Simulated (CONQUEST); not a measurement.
# Converge calculation, with input and output: BaSi2

- system: BaSi2 (6 atoms in the cell)
- method: Kohn-Sham DFT of a periodic cell, PBE, PseudoDojo NC PBE, no spin polarisation (CONQUEST 1.3)

The structure derives from a Materials Project entry. It belongs to a series of runs on one base structure; here: smearing_width = 0.005.

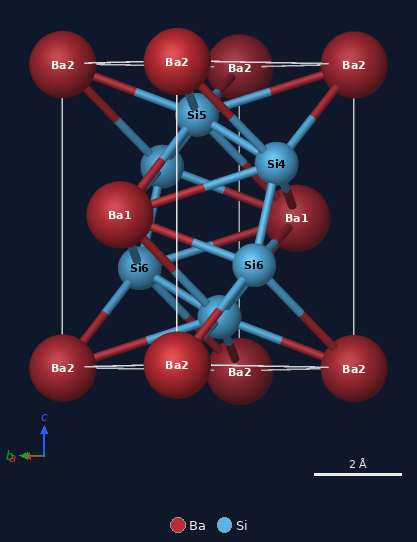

The input geometry (ball-and-stick view of the cell of the calculation, seen at an oblique angle; atoms are numbered from 1 in the order of the input).

Results in brief

```tsv
quantity	value
outcome	converged
space group (tolerance 0.01 Å)	P1 (1)
electrons treated	36
free energy	−1989.9422 eV
Fermi energy of the self-consistent step	−5.856 eV
gap on the k-point mesh	none (metallic)
pressure	1.89 GPa
largest force (length of the vector)	0.337 eV/Å
hardware	1 thread of AMD EPYC (Zen 5), 16 GiB of memory available, shared host
wall time	43 s
peak memory	1.3 GiB
```

Remarks

Points of doubt noted for this run: small atomic basis.

The input
```
IO.Title BaSi2
IO.Coordinates coords.dat
IO.FractionalAtomicCoords T
IO.Iprint 2
IO.Iprint_init 1
General.NumberOfSpecies 2
General.PseudopotentialType hamann
AtomMove.TypeOfRun static
AtomMove.FullStress T
Grid.GridCutoff 120
DM.SolutionMethod diagon
Diag.MPMesh T
Diag.GammaCentred T
Diag.MPMeshX 7
Diag.MPMeshY 5
Diag.MPMeshZ 4
Diag.kT 0.00018375
minE.SCTolerance 1e-6
SC.MaxIters 100
IO.AtomChargeOutput T
%block ChemicalSpeciesLabel
1 137.330 Ba
2 28.090 Si
%endblock
```

Command:
```bash
OMP_NUM_THREADS=1 Conquest
```

The program's output
```
Simulation cell dimensions:     7.6761 a0 x    10.2217 a0 x    13.2954 a0

      Atomic coordinates (a0)
         Atom         X         Y         Z  Species
            1    3.8088   10.2212    6.6124        1
            2    7.6468   10.2212   13.2601        1
            3    3.8081    4.4795    2.2228        2
            4    7.6461    4.4795    8.8705        2
            5    3.8326    5.7539   11.0550        2
            6    7.6707    5.7539    4.4073        2

         Monkhorst-Pack mesh:   7 x   5 x   4 gamma-centred
        This calculation includes non-local pseudopotentials,
         with a maximum core radius of     10.78210748

    Job title: BaSi2
    Job to be run: static calculation

    Ground state search:
      Support functions represented with PAO basis
      1:1 PAO to SF mapping
      Non-spin-polarised electrons
      Solving for the K matrix using diagonalisation
      Using Fermi-Dirac smearing

    Integration grid size:     40 x   60 x   72

    Integration grid spacing:  0.192 a0 x 0.170 a0 x 0.185 a0

    Number of species:  2
    --------------------------------------------------------
    |   #  mass (au)  Charge (e)  SF Rad (a0)  NSF  Label  |
    --------------------------------------------------------
    |   1    137.330      10.000       11.130   13  Ba     |
    |   2     28.090       4.000        7.484    9  Si     |
    --------------------------------------------------------
          SCF tolerance:                 0.00000100
          SCF iterations:               100

    The functional used will be GGA PBE96

           radial cut-off to be used is taken to be max PAO cut-off radius for this species:   10.782107

           greatest ang. mom. for making density from PAOs:  2

           radial cut-off to be used is taken to be max PAO cut-off radius for this species:    7.120431

           greatest ang. mom. for making density from PAOs:  2
    Minimum blocs/proc is     2700. Maximum blocs/proc is     2700
    set_atom_dens: In set_atomic_density, electrons :      36.000000000000
 matrix_size & matrix_size_padH =           62          62

    Screened ion int: energy:     -49.668071242510 Ha

    new_SC_potl: Starting.  Tolerance:  0.10000E-05

    PulayMixSC: Starting Pulay mixing, A_up =  0.500 A_dn =  0.500
    PulayMixSC: Spin non-polarised calculation.
          Harris-Foulkes Energy            :       -73.137287618278776 Ha
          GroundState Energy (E-(1/2)TS)   :       -73.137290811919001 Ha
          Free Energy (E-TS)               :       -73.137294005559241 Ha
          DFT Total Energy                 :       -73.123428199712464 Ha
          Total number of electrons        :        36.000000000000604
    PulayMixSC: Pulay iteration     1 residual:              0.21778E-02
          Harris-Foulkes Energy            :       -73.129400002733959 Ha
          GroundState Energy (E-(1/2)TS)   :       -73.129404336167383 Ha
          Free Energy (E-TS)               :       -73.129408669600792 Ha
          DFT Total Energy                 :       -73.128699601462387 Ha
          Total number of electrons        :        36.000038842238709
    PulayMixSC: Pulay iteration     2 residual:              0.90081E-03
          Harris-Foulkes Energy            :       -73.129122349178289 Ha
          GroundState Energy (E-(1/2)TS)   :       -73.129122711092478 Ha
          Free Energy (E-TS)               :       -73.129123073006667 Ha
          DFT Total Energy                 :       -73.128861105801207 Ha
          Total number of electrons        :        36.000073172669957
    PulayMixSC: Pulay iteration     3 residual:              0.22069E-03
          Harris-Foulkes Energy            :       -73.129049513044023 Ha
          GroundState Energy (E-(1/2)TS)   :       -73.129050529857835 Ha
          Free Energy (E-TS)               :       -73.129051546671647 Ha
          DFT Total Energy                 :       -73.128984080804145 Ha
          Total number of electrons        :        36.000082735726245
    PulayMixSC: Pulay iteration     4 residual:              0.61031E-04
          Harris-Foulkes Energy            :       -73.129026500348601 Ha
          GroundState Energy (E-(1/2)TS)   :       -73.129027199808647 Ha
          Free Energy (E-TS)               :       -73.129027899268692 Ha
          DFT Total Energy                 :       -73.129026182067278 Ha
          Total number of electrons        :        36.000085400043503
    PulayMixSC: Pulay iteration     5 residual:              0.75554E-05
          Harris-Foulkes Energy            :       -73.129025914037783 Ha
          GroundState Energy (E-(1/2)TS)   :       -73.129026625264331 Ha
          Free Energy (E-TS)               :       -73.129027336490893 Ha
          DFT Total Energy                 :       -73.129025877495366 Ha
          Total number of electrons        :        36.000085978019541
    PulayMixSC: Pulay iteration     6 residual:              0.17345E-05
          Harris-Foulkes Energy            :       -73.129025877507502 Ha
          GroundState Energy (E-(1/2)TS)   :       -73.129026588932504 Ha
          Free Energy (E-TS)               :       -73.129027300357507 Ha
          DFT Total Energy                 :       -73.129025863612696 Ha
          Total number of electrons        :        36.000085196720271
    PulayMixSC: Pulay iteration     7 residual:              0.84109E-06
    PulayMixSC: Reached SCF tolerance of  0.84109E-06 after      7 iterations
      | Number of electrons      =        36.000085
      |* band energy as 2Tr[K.H] =       -20.956161921162764 Ha
      |  screened ion-ion energy =       -49.668071242509740 Ha
      |  Ha correction           =         0.126016711428551 Ha
      |  XC correction           =        -2.630810036726245 Ha
      | GS Energy as E-(1/2)TS   =       -73.129026588932504 Ha
      | Free Energy as E-TS      =       -73.129027300357507 Ha
      |* Harris-Foulkes energy   =       -73.129025877507502 Ha
      |* DFT total energy        =       -73.129025863612696 Ha
      |  estimated accuracy      =        -0.000000013894805 Ha

    force: Forces on atoms (Ha/a0)
    force:  Atom   X              Y              Z
    force:     1   0.0003564643   0.0003820032   0.0008398029
    force:     2   0.0003564643   0.0003820032   0.0008398029
    force:     3   0.0019988639  -0.0049416448  -0.0038122428
    force:     4   0.0019988639  -0.0049416448  -0.0038122428
    force:     5  -0.0022620824   0.0045616606   0.0030669867
    force:     6  -0.0022620824   0.0045616606   0.0030669867

    force: Maximum force :        0.00494164(Ha/a0) on atom         3 in y direction
    force: Force Residual:        0.00514000 Ha/a0
    force: Total stress:         -2.98767520     0.04093075     0.09924729 GPa
                             0.04093075     0.03878862    -0.11225216
                             0.09924729    -0.11225216    -2.71641102
    force: Average pressure:      1.88843253 GPa

    force: Finished force
    get_E_and_F: Change in energy during last step of electronic optimisation:  0.36530E-07

    BIBLIOGRAPHY: Please consider citing the following references in the conquest.bib file

    CONQUEST:         Bowler2002pt, Miyazaki2004, Nakata2020
    Basis:            Bowler2019
    DM:               Bowler:2006xr
    Pseudopotentials: Hamann2013, Bowler2019
    XC functional:    Perdew1996
```

File coords.dat
```
    7.6761153396     0.0000000000     0.0000000000
    0.0000000000    10.2217329064     0.0000000000
    0.0000000000     0.0000000000    13.2954217737
6
  0.4961845000   0.9999440000   0.4973415000 1 T T T
  0.9961845000   0.9999440000   0.9973415000 1 T T T
  0.4960945000   0.4382330000   0.1671825000 2 T T T
  0.9960945000   0.4382330000   0.6671825000 2 T T T
  0.4992955000   0.5629060000   0.8314905000 2 T T T
  0.9992955000   0.5629060000   0.3314905000 2 T T T
```

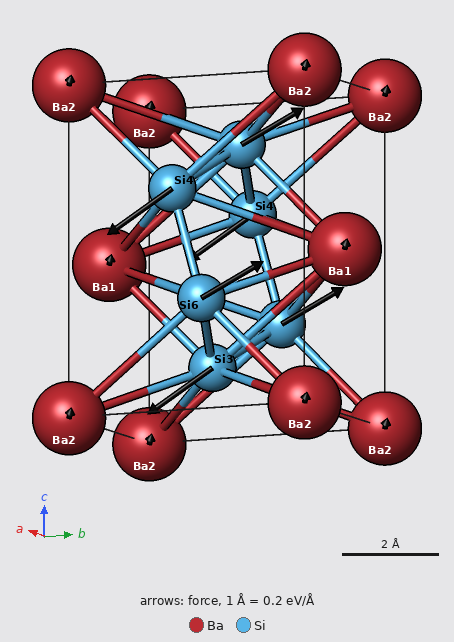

Forces on the atoms as black arrows (ball-and-stick view of the cell of the calculation, seen at an oblique angle; atoms are numbered from 1 in the order of the input). The largest act on Si3, Si4 (0.34 eV/Å); Si5, Si6 (0.31 eV/Å). The geometry is not a stationary point of this energy.

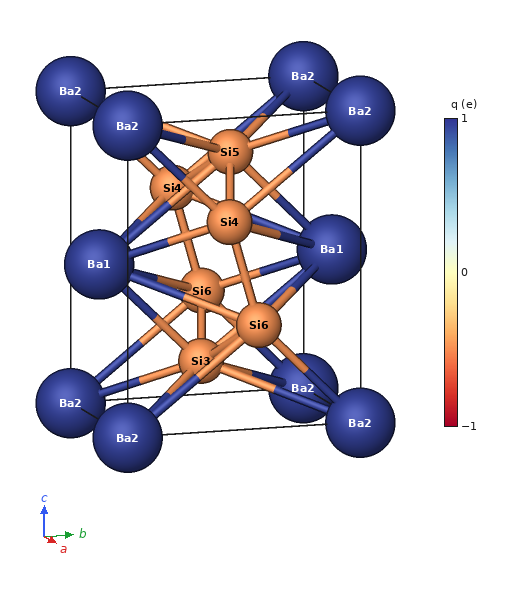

Mulliken charges, as the colour of each atom (ball-and-stick view of the cell of the calculation, seen slightly off an axis; atoms are numbered from 1 in the order of the input). By element: Ba +0.96 and Si −0.48 e.
